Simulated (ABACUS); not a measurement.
Input

```
INPUT_PARAMETERS
suffix              Te2Mo
calculation         scf
basis_type          pw
pseudo_dir          ./
latname             hexagonal
symmetry            1
dft_functional      MGGA_X_R2SCAN+MGGA_C_R2SCAN
ecutwfc             96
pseudo_rcut         7
nspin               1
nbands              62
ks_solver           dav
smearing_method     fd
smearing_sigma      0.00367493
scf_thr             1e-08
scf_nmax            100
mixing_type         broyden
mixing_beta         0.7
cal_force           1
cal_stress          1
mixing_tau          1
out_chg             1
out_pot             2
out_elf             1
```

Run with:

```sh
OMP_NUM_THREADS=1 mpirun -np 4 abacus > log
```

Below, planes, directions and counts refer to the conventional cell (a = 3.52 Å, b = 3.52 Å, c = 13.97 Å, α = 90.00°, β = 90.00°, γ = 120.00°).

Space group P6₃/mmc.

Method: Kohn-Sham DFT of a periodic cell, r2SCAN, SG15 ONCV 1.2 PBE in ABACUS.

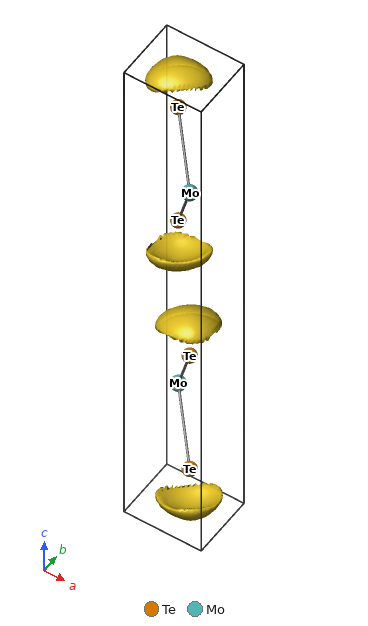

Te2Mo. Isosurface of the electron localisation function at 0.7 (yellow), seen at an oblique angle. Core shells and regions of very low density are left out. Sticks mark near contacts.

In a pseudopotential calculation such maps are meaningful between the atoms, not at the nuclei.

**Describe the localisation domains.**

At this value the surface marks out four lobes on Te, pointing away from the bonds (lone pairs), counted in one cell of 6 atoms. Regions shared between cells count once.

Values along some short contacts:
Te–Mo (2.72 Å): the ELF peaks at about 0.65 in the valence shell of Te, 1.3 Å from its nucleus, and is about 0.55 at the midpoint.

**Does the calculation make it a metal, or give it a gap?**

It is gapped, with a Kohn–Sham gap of 0.95 eV on the k-point mesh (the band edges may lie off the mesh, which would make the gap smaller).

Cost: a run of the r2SCAN band structure behind this (6 atoms in its input) took 1.7 min (wall time) on 4 MPI ranks of Intel Xeon 6975P-C (Granite Rapids). The host was shared with other jobs.
